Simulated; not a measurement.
A series of calculations on P

Part 1: Relaxation

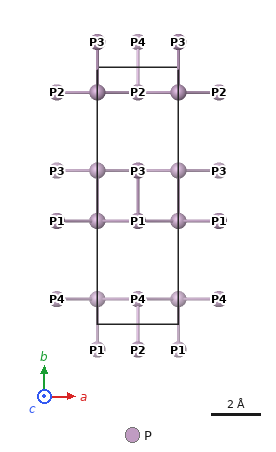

This is the input geometry for a relaxation of crystalline P (set up in Cmce) (coarse preliminary run). A ball-and-stick model of the conventional cell (2 times the calculation's cell), seen along the c axis. Lengths and directions refer to the drawn axes.

Computed with DFT PBE, scalar-relativistic, plane waves, PAW.

The input:
```yaml
crystal:
  lattice:
    - [1.655, -5.25, 0.0]
    - [1.655, 5.25, 0.0]
    - [0.0, 0.0, 4.38]
  atoms:
    - { symbol: P, position: [0.098, 0.902, 0.91] }
    - { symbol: P, position: [0.598, 0.402, 0.59] }
    - { symbol: P, position: [0.902, 0.098, 0.09] }
    - { symbol: P, position: [0.402, 0.598, 0.41] }
basis:
  ecutwfc: 420
kpoints:
  mp_grid: { grid: [6, 6, 4] }
hamiltonian:
  xc: pbe
scf:
  occupations: { method: gaussian, width: 0.1 }
output:
  forces: true
  stress: true
  eigenvalues: true
relax:
  adjacent_minimum: "off"
  f_tol: 0.05
  max_steps: 80
  cell: { stress_tol: 0.5 }
```

Launched with:
```bash
dft run input.yaml --threads 2 --pin off --max-ram 5120MiB --backend cpu --events-out ev --progress --plain --runs-dir out
```

Question: Predict the outcome.

Answer: The largest moves relative to the cell, 0.034 Å, are those of P1, P2, P3 and P4. P2 goes along [0 1 −2]. The drawn cell changes as follows: a 3.310 → 3.319 Å (+0.3 %), b 10.500 → 11.114 Å (+5.8 %), c 4.380 → 4.547 Å (+3.8 %); the volume changes by +10.2 %. Near-neighbour distances that change, for instance: P1–P2 2.169 → 2.233 Å, P1–P3 2.204 → 2.262 Å. Among the angles between lasting bonds that change: P2–P1–P2 99.5° → 96.0°. The space group stays Cmce (No. 64). The energy falls by 0.156 eV per cell of the calculation in 3 accepted moves (4 points after the start). Largest force component: 0.84 eV/Å at the start, 0.0098 eV/Å at the end. Pressure: 6.28 GPa at the start and −0.01 GPa at the end. The SCF was repeated once at an unchanged geometry on a basis and grid sized afresh for the cell, which shifted the energy by 2.7 meV per cell of the calculation at most. Cost: 19 s on 2 threads of AMD EPYC (Zen 3), with other jobs on the host, peak memory 0.39 GiB.

History of the run:

```tsv
step	E − E(0), meV/atom	largest force component, eV/Å	pressure, GPa	volume, Å³/atom	note
0	0.00	0.8416	6.28	19.028	
1	-31.67	0.2547	2.86	20.144	
2	-37.28	0.0853	-0.58	21.117	
3	-38.41	0.0089	-0.07	20.966	
4	-39.09	0.0098	-0.01	20.966	same geometry, new basis
```

After the run, drawn alike:

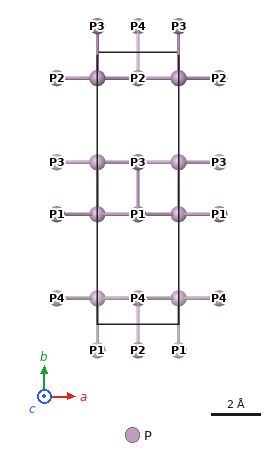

Part 2: Relaxation

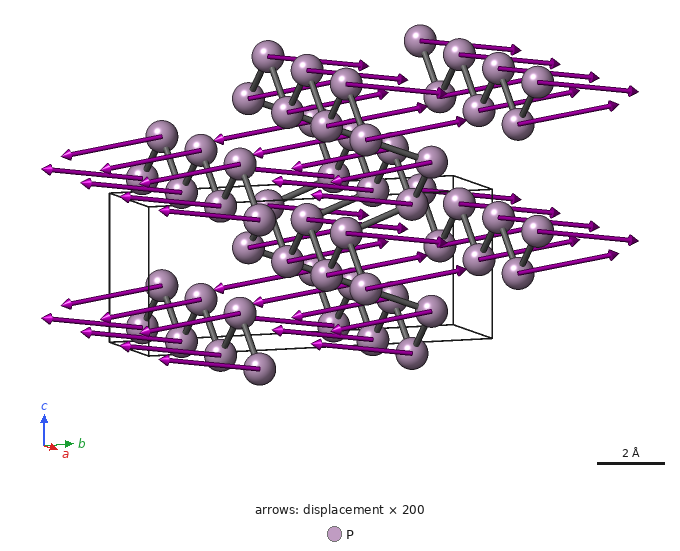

This is a relaxation of solid P (set up in Cmce). The starting structure is drawn; purple arrows show the displacements (the part carried along by the change of the cell is left out), 200 times their true length.

The picture is a ball-and-stick view of the conventional cell (2 times the calculation's cell), repeated 3 × 1 × 2 with one cell outlined, seen slightly off an axis. Lengths and directions refer to the drawn axes.

All numbers below come from DFT PBE, scalar-relativistic, plane waves, PAW. Set-up: plane-wave cutoff 420 eV; k-point mesh 12 × 12 × 8; occupations gaussian; smearing width 0.01 eV; no spin polarisation; cell and atoms relaxed; force threshold 0.005 eV/Å; at most 80 steps.

Describe the change and its energy.

Answer. Over 3 accepted moves (4 points after the start) the energy falls by 0.3 meV per atom. Largest force component: 0.024 eV/Å at the start, 0.003 eV/Å at the end. Pressure: −0.08 GPa at the start and 0.01 GPa at the end. The SCF was repeated once at an unchanged geometry on a basis and grid sized afresh for the cell, which shifted the energy by less than 0.05 meV per atom at most. The largest moves relative to the cell, 0.017 Å, are those of P atoms. Cell: a 3.319 → 3.310 Å (−0.3 %), b 11.114 → 11.285 Å (+1.5 %), c 4.547 → 4.558 Å (+0.2 %). Volume +1.5 %. The space group stays Cmce (No. 64). Cost: 88 s on 2 threads of AMD EPYC (Zen 3), on a shared host, peak memory 0.56 GiB.

Part 3: A change

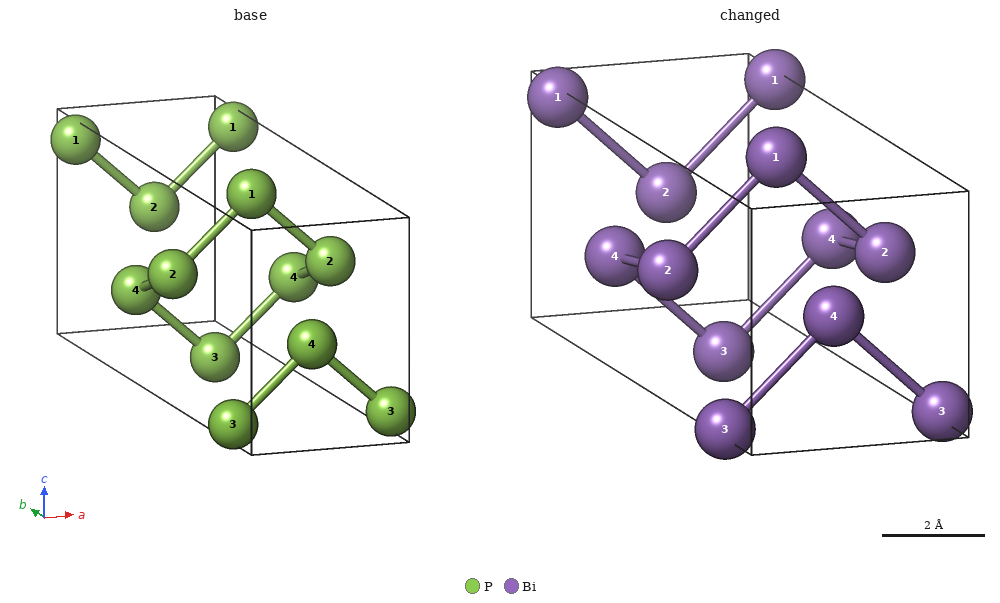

Left: solid P (set up in Cmce). Right: the same structure after one change, at the same scale. A ball-and-stick model of the conventional cell (2 times the calculation's cell), seen slightly off an axis. Lengths and directions refer to the drawn axes.

All numbers below come from an electronic-structure code, DFT PBE, scalar-relativistic, plane waves, PAW. Settings: plane-wave cutoff 420 eV; occupations gaussian; no spin polarisation. The k-mesh is chosen for each cell (12×12×8, 10×10×10). Smearing widths differ between the runs.

What distinguishes the right structure from the left one?

Every phosphorus atom is replaced by bismuth, which gives Bi. Cell and atoms are relaxed again (to zero pressure within 0.1 GPa, forces under 0.01 eV/Å).

How do the computed properties respond?

The volume per atom goes from 21.28 to 36.37 Å³. The drawn cell changes as follows: a 3.310 → 4.558 Å (+37.7 %), b 11.285 → 12.793 Å (+13.4 %), c 4.558 → 4.990 Å (+9.5 %); the volume changes by +70.9 %. The space group stays Cmce (No. 64).
